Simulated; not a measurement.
System: CaIr2.

```
CELL_PARAMETERS angstrom
7.60164 0.00000 0.00000
0.00000 7.60164 0.00000
0.00000 0.00000 7.60164
ATOMIC_POSITIONS crystal
Ca 0.75000 0.25000 0.25000
Ca 0.25000 0.75000 0.25000
Ca 0.25000 0.25000 0.75000
Ca 0.75000 0.75000 0.75000
Ca 0.50000 0.00000 0.00000
Ca 0.00000 0.50000 0.00000
Ca 0.00000 0.00000 0.50000
Ca 0.50000 0.50000 0.50000
Ir 0.12500 0.12500 0.12500
Ir 0.62500 0.62500 0.12500
Ir 0.62500 0.12500 0.62500
Ir 0.12500 0.62500 0.62500
Ir 0.12500 0.37500 0.37500
Ir 0.62500 0.87500 0.37500
Ir 0.62500 0.37500 0.87500
Ir 0.12500 0.87500 0.87500
Ir 0.37500 0.12500 0.37500
Ir 0.87500 0.62500 0.37500
Ir 0.87500 0.12500 0.87500
Ir 0.37500 0.62500 0.87500
Ir 0.37500 0.37500 0.12500
Ir 0.87500 0.87500 0.12500
Ir 0.87500 0.37500 0.62500
Ir 0.37500 0.87500 0.62500
```

Space group Fd-3m; a structure from a database of computed crystals, not necessarily the ambient phase; changed on purpose from its base cell (volume × 1.03); computed pressure about −5 GPa in this cell; computed without spin polarisation.

Method: DFT r2SCAN, scalar-relativistic, plane waves, PAW.

Q: What can the converged valence pseudo-density and electron localisation function tell about the bonding?

A: Ir–Ir (2.69 Å): ρ at the midpoint is about 0.46 e/Å³; the ELF is about 0.35 at the midpoint.
Ca–Ir (3.15 Å): ρ at the midpoint is about 0.16 e/Å³, with its minimum of 0.13 e/Å³ about 1.3 Å from Ca; the ELF is about 0.25 at the midpoint: no shared electron pair shows on this line.
Ca–Ca (3.29 Å): ρ at the midpoint is about 0.05 e/Å³; the ELF is about 0 at the midpoint: no shared electron pair shows on this line.

Q: Does the calculation give a band gap?

A: It has no gap at the Fermi level in this calculation.

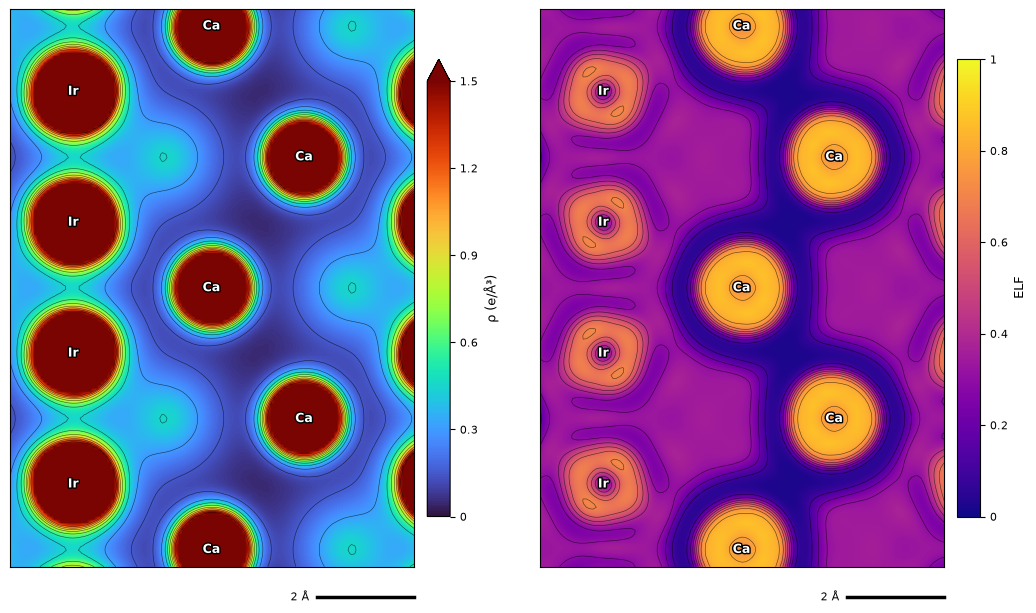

Computed valence pseudo-density and electron localisation function on the (011) plane of the conventional cell, in this order. 

Core electrons are frozen (PAW), and the valence fields are smoothed inside the atomic spheres.

Cost: a run of the r2SCAN single point behind this (6 atoms in its input) needed 15 s of wall time on 2 threads of Arm Neoverse V1, with a peak memory of 0.71 GiB. Command: `dft run input.yaml --threads 2 --pin off --max-ram 5120MiB --backend cpu --events-out ev --progress --plain --runs-dir out`. The host was shared, so the time is rough. The program was a development build.
